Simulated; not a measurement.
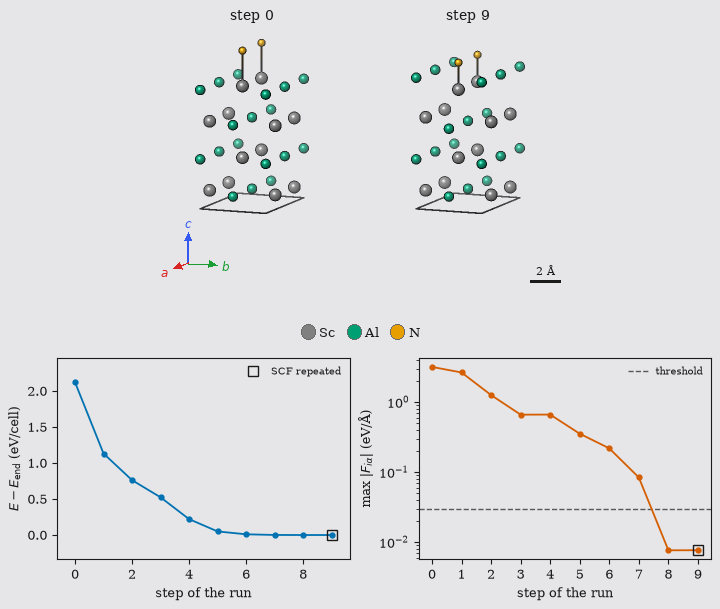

First and last geometry of a constrained relaxation of a slab of composition Sc4Al4N (cut from the Pm-3m phase), with the history of the run. A ball-and-stick model of the 2 × 1 repeat of the cell, outlined in the plane, without the vacuum, seen slightly off an axis.

Case: N put at a top Sc site. The slab is the (1 1 0) face of ScAl with N on it. 4 atoms are held fixed.

Level of theory: DFT PBE, scalar-relativistic, plane waves, PAW. Set-up: plane-wave cutoff 420 eV; k-point mesh 9 × 6 × 1; occupations gaussian; smearing width 0.1 eV; no spin polarisation; dipole correction; atoms relaxed in a fixed cell; force threshold 0.03 eV/Å; at most 70 steps.

### What do the curves and the structures tell?

It converged. The energy falls by 2.122 eV per cell of the calculation in 8 accepted moves (9 points after the start). Largest force component left free by the constraints: 3.2 eV/Å at the start, 0.0076 eV/Å at the end. 1 step only repeated the SCF at the same geometry. The largest move is that of an Al atom, 0.84 Å along the normal (+c). By element the largest moves are Al 0.84 Å, N 0.82 Å, Sc 0.27 Å. The lattice vectors keep their values. Some distances before and after: N–Sc 2.420 → 1.841 Å, Sc–Sc 3.507 → 3.154 Å, Al–Sc 2.886 → 3.106 Å, Al–Sc 3.014 → 2.813 Å.

Limits of the set-up: the cell has an odd number of electrons but was run without spin polarisation; the periodic images lie only 3.4 Å apart, so the values are limited by the cell's size.

The PBE relaxation behind this (9 atoms in its input) took 5.4 min of wall time on one thread of Intel Xeon Platinum 8488C (Sapphire Rapids), with a peak memory of 0.72 GiB. Command: `dft run input.yaml --threads 1 --pin off --max-ram 2560MiB --backend cpu --events-out ev --progress --plain --runs-dir out`. The host was shared, so the time is rough. The program was a development build.
